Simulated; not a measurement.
System: NiI₂, space group R-3m (No. 166).

Starting cell:
```xyz
3
Lattice="1.9369 1.1183 6.6153 -1.9369 1.1183 6.6153 0.0000 -2.2365 6.6153" Properties=species:S:1:pos:R:3 pbc="T T T"
Ni    0.0000    0.0000    0.0000
I     0.0000    0.0000    5.0968
I     0.0000    0.0000   14.7492
```

Method: plane-wave density functional theory, PAW datasets, Gaussian smearing 0.05 eV: magnetic starts at the geometry given; energies counted from the first row's state on a like mesh; signs (u up, d down) over the magnetic atoms in order; propagation vectors in reciprocal vectors of the given cell. Level: LDA, collinear spin. Hubbard U_eff: Ni 7.2 eV.

- PAW set: soft_2
- wave cutoff: 420 eV
- k mesh of first row: 8×8×8

Key: 1 = ferromagnetic (signs u); 2 = no spin polarisation; 3 = antiferromagnetic, doubled cell, propagation vector 0, 0, 1/2 (signs ud); 4 = antiferromagnetic, doubled cell, propagation vector 0, 1/2, 1/2 (signs ud); 5 = antiferromagnetic, doubled cell, propagation vector 1/2, 1/2, 1/2 (signs ud); 6 = small parallel starting moments (signs u).

What does the calculation give for the energy relative to the first start of each magnetic start?

Among these starts the lowest is no. 5, at −3 meV/atom; the next, no. 1, is 3 meV/atom higher.

```
magnetic start  energy relative to the first start (meV/atom)  largest moment (μB)  pressure (GPa)  gap on the k mesh (eV)
         no. 1                                              0                1.439           -0.37                   0.897
         no. 2                                            377                0.000           -5.45                   0.000
         no. 3                                              1                1.436           -0.44                   1.082
         no. 4                                              3                1.443           -0.36                   0.980
         no. 5                                             -3                1.428           -0.49                   1.085
         no. 6                                              0                1.439           -0.37                   0.897
```

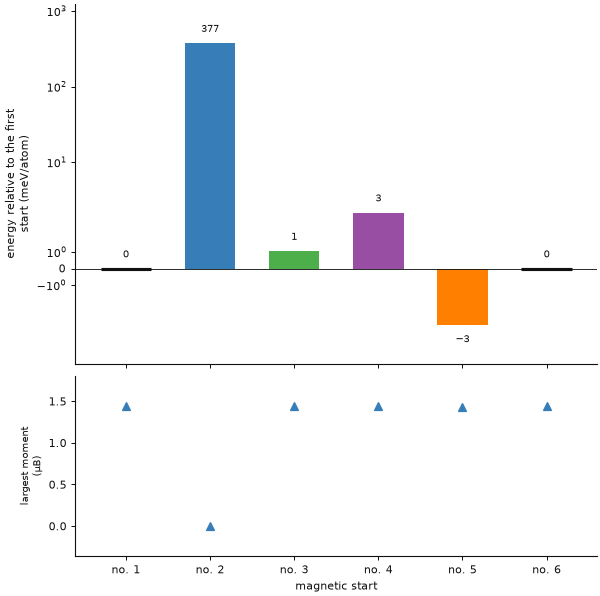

The energy axis is linear near zero and logarithmic beyond.

Wall time of the runs, where recorded: LDA+U single point (5 runs, 3 to 6 atoms), 5 to 56 s each; LDA+U fixed-volume relaxation (3 atoms), 33 s. They ran on 4 threads of Arm Neoverse V2. Launch command: `dft run input.yaml --threads 4 --pin off --max-ram 9216MiB --backend cpu --events-out ev --progress --plain --runs-dir out`. Each time covers all that its run computed. The hosts were shared, and the program was a development build.
